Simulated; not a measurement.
# Energy of BP along a strain of the cell

System: BP (P2₁, 4 atoms in the cell).
Method: DFT PBE, scalar-relativistic, plane waves, PAW, no spin polarisation.

The 7 runs differ only in the geometry, by a strain of the cell at fixed fractional positions. Against run 4, the strain is εxx = −0.5 η, εyy = −0.5 η and εzz = η. The structure derives from a Materials Project entry.

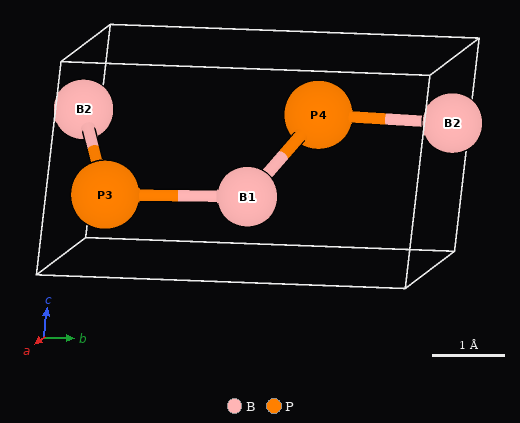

Figure 1. The structure of run 4 (ball-and-stick view of the cell of the calculation, set on other vectors, seen slightly off an axis; atoms are numbered from 1 in the order of the input).

## Input of run 4
```yaml
crystal:
  lattice:
    - [3.1997587598, 0.0, 0.0]
    - [-1.5998793799, 2.771072372, 0.0]
    - [0.0, 0.0, 5.3055677954]
  atoms:
    - { symbol: B, position: [0.6258837339, 0.3333333333, 0.5003782292] }
    - { symbol: B, position: [0.3741162661, 0.6666666667, 0.0003782292] }
    - { symbol: P, position: [0.7100136845, 0.3333333333, 0.8746217708] }
    - { symbol: P, position: [0.2899863155, 0.6666666667, 0.3746217708] }
basis:
  ecutwfc: 520.0
kpoints:
  mp_grid: { grid: [12, 12, 6] }
hamiltonian:
  xc: pbe
  pseudopotentials: { kind: paw }
scf:
  occupations: { method: gaussian, width: 0.05 }
output:
  forces: true
  stress: true
  eigenvalues: true
```

Command:
```bash
dft run input.yaml --threads 1 --pin off --max-ram 2048MiB --backend cpu --events-out ev --progress --plain --runs-dir out
```

Lattice vectors (Å) and fractional positions of run 4:
```
   3.199759    0.000000    0.000000
  -1.599879    2.771072    0.000000
   0.000000    0.000000    5.305568
B   0.625884  0.333333  0.500378
B   0.374116  0.666667  0.000378
P   0.710014  0.333333  0.874622
P   0.289986  0.666667  0.374622
```

Run 5 differs from it as follows:
```diff
-    - [3.1997587598, 0.0, 0.0]
-    - [-1.5998793799, 2.771072372, 0.0]
-    - [0.0, 0.0, 5.3055677954]
+    - [3.1624815703, 0.0, 0.0]
+    - [-1.5812407851, 2.7387893789, 0.0]
+    - [0.0, 0.0, 5.429187525]
```

## Results, with one run withheld

| run | strain parameter η (%) | free energy per atom, from the lowest run given (meV) | pressure (GPa) | gap on the mesh (eV) |
| --- | --- | --- | --- | --- |
| 1 | −7.0000 | 124.72 | 2.67 | 0.48 |
| 2 | −4.6700 | 52.24 | 0.77 | 0.75 |
| 3 | −2.3300 | 11.73 | −0.26 | 1.00 |
| 4 | 0.0000 | 0.00 | −0.51 | 1.00 |
| 5 | 2.3300 | ? | ? | ? |
| 6 | 4.6700 | 51.07 | 1.06 | 0.89 |
| 7 | 7.0000 | 109.33 | 2.77 | 0.81 |

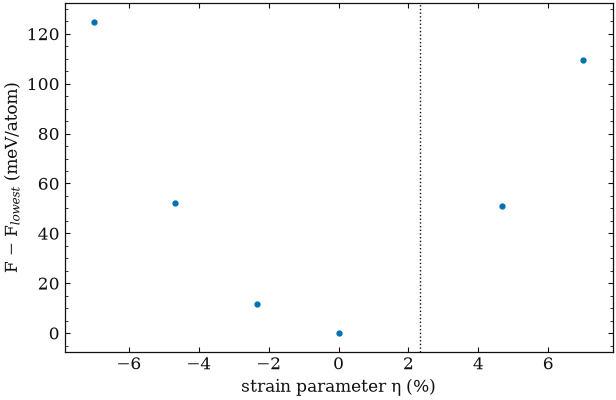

Figure 2. Free energy per atom of the runs given; the dotted line marks run 5.

Fit the runs given and predict run 5.

A cubic polynomial in the coordinate, fitted to the 6 runs given, misses them by at most 0.27 meV per atom. With x = η + 0.3883, it reads F = −0.12592 − 1.2246 x + 2.4324 x² − 0.035651 x³ (meV per atom). At run 5 it gives 13.80 meV per atom, and the run itself gives 13.86. The fit has its minimum at η = −0.1352 %. The gap on the mesh lies between 0.48 eV (run 1) and 1.00 eV (run 3); run 5 has 0.95 eV. These are gaps of this functional on this mesh, which can miss the band edges; they aren't the measured gap.

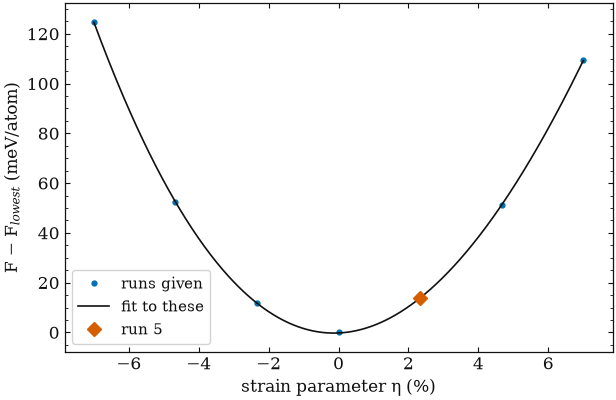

Figure 3. The fit and the withheld run.

## Output, shortened to warnings, some set-up lines, iterations and results (run 5)
```
Basis set: ecut = 520 eV, 1275 PW (Γ), exchange–correlation on 48×48×90 points (8 copies of the dense FFT grid, shifted against one another)
Symmetry: 2 space group operations
k-points: 296 of 864 (time reversal used)
Initial density: superposition of atomic densities (neutral atoms: chi_scale 0, normalization atom), corrected by the library's trained network
[...]
SCF iter   1: F=—  HF=-1824.662631 eV  |F-HF|=—  |Δ(HF+E_count)|=         —  Δρ=1.84e-3  dr2=1.03e-3  ethr=1.77e-3  ⟨swp⟩=6.2  Hψ=26243  notcnv=0
SCF iter   2: F=—  HF=-1824.663207 eV  |F-HF|=—  |Δ(HF+E_count)|=   5.75e-4  Δρ=8.18e-4  dr2=1.83e-4  ethr=6.46e-6  ⟨swp⟩=2.3  Hψ=8404  notcnv=0
SCF iter   3: F=—  HF=-1824.663269 eV  |F-HF|=—  |Δ(HF+E_count)|=   6.26e-5  Δρ=3.30e-4  dr2=2.47e-5  ethr=1.15e-6  ⟨swp⟩=2.4  Hψ=5632  notcnv=0
SCF iter   4: F=—  HF=-1824.663296 eV  |F-HF|=—  |Δ(HF+E_count)|=   2.68e-5  Δρ=7.72e-5  dr2=1.56e-6  ethr=1.54e-7  ⟨swp⟩=2.1  Hψ=5948  notcnv=0
SCF iter   5: F=-1824.663298 eV  HF=-1824.663298 eV  |F-HF|=5.04e-9  |Δ(HF+E_count)|=   1.73e-6  Δρ=7.22e-6  dr2=2.03e-8  ethr=9.73e-9  ⟨swp⟩=2.0  Hψ=5659  notcnv=0
SCF iter   6: F=-1824.663298 eV  HF=-1824.663298 eV  |F-HF|=2.87e-10  |Δ(HF+E_count)|=   1.31e-8  Δρ=1.27e-6  dr2=6.11e-10  ethr=1.27e-10  ⟨swp⟩=3.2  Hψ=18028  notcnv=0
SCF 1 converged in 6 iterations: F = -1824.663298 eV  dr2 = 6.11e-10
SCF converged after 6 iterations
Free energy (F): -1824.663298 eV
Harris-Foulkes:  -1824.663298 eV  (|F-HF|=2.87e-10)
Internal energy: -1824.663298 eV  (E = F + TS)
E sigma→0 (E₀):  -1824.663298 eV
Fermi energy:    9.937054 eV
--- Per-component energies (eV) ---
  E_band       = 43.600292
  E_kinetic    = 242.362764
  E_local      = -136.645533  (includes V_loc(G=0)·N_el)
  E_nonlocal   = 90.013557
  E_hartree    = 34.424738
  E_xc         = -189.353349
  E_vxc        = -200.598888  (∫ρ·V_xc dr)
  E_paw        = -1295.882568  (= ΣΔE_a)
  E_vpaw       = -20.381018  (= ΣTr[D̂ρ^β])
  E_aug_tail   = -0.000002  (compensation charges beyond the density's cutoff)
  E_ewald      = -569.582905
  E_smearing   = -0.000000  (= −TS)
  E_closure    = 0.000000  (closes the sum)
  Σ components = -1824.663298   (vs F -1824.663298, Δ=0.00e0)
--- Forces (eV/Å), atoms counted from 1 ---
  atom   1  B      0.27852071    -0.01591702     0.24900099
  atom   2  B     -0.27852071     0.01591702     0.24900099
  atom   3  P     -0.75869845    -0.02232684    -0.24899400
  atom   4  P      0.75869845     0.02232684    -0.24899400
  max |Σ_I F_I| component: 1.40e-5 eV/Å
--- Stress (GPa, compression-positive) ---
        4.467452       0.535876       0.000000
        0.535876       5.602974       0.000000
        0.000000       0.000000     -10.228333
  P = ⅓ Tr σ = -0.0526 GPa (-0.526 kbar)
```

Run times: 7 timed runs behind this (PBE single point; inputs of 4 atoms) took 39 to 44 s of wall time each (median 40 s), on one thread of Arm Neoverse N1. The hosts were shared, so the times are rough. The program was a development build.
